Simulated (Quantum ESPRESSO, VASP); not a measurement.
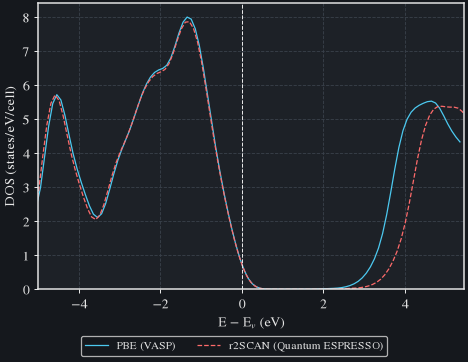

Total densities of states of ZnS, space group P6_3mc (No. 186), 8 atoms in the cell (a = 3.823 Å, c = 12.520 Å (hexagonal axes)), by two methods on the same cell. The DOS curves are built from the levels of the k mesh with Gaussians 0.55 eV wide, which also blur the band edges; ripples of that width can come from the mesh. Each is counted from its own valence-band top.

**What changes from one method to the other?**

PBE (VASP) gives a gap of 2.13 eV and r2SCAN (Quantum ESPRESSO) gives a gap of 2.64 eV.

Settings. PBE (VASP): VASP PAW PBE potentials, release 54 (Zn, S), no spin polarisation, no spin-orbit coupling, 8×8×3 k mesh, 520 eV cutoff, Fermi-Dirac smearing of 0.05 eV (VASP). r2SCAN (Quantum ESPRESSO): SG15 PBE 1.2, no spin polarisation, no spin-orbit coupling, 8×8×3 k mesh, 952 eV cutoff, Fermi-Dirac smearing of 0.05 eV (Quantum ESPRESSO 7.5).

Gaps are the smallest over all k points computed. The two runs differ in program as well. LDA, GGA and most meta-GGA functionals understate gaps. r2SCAN (Quantum ESPRESSO): the potentials were made for another functional.

Wall times: r2SCAN band structure in Quantum ESPRESSO, 61 min on 2 MPI ranks of Arm Neoverse V1. The hosts were shared, so the times are rough.
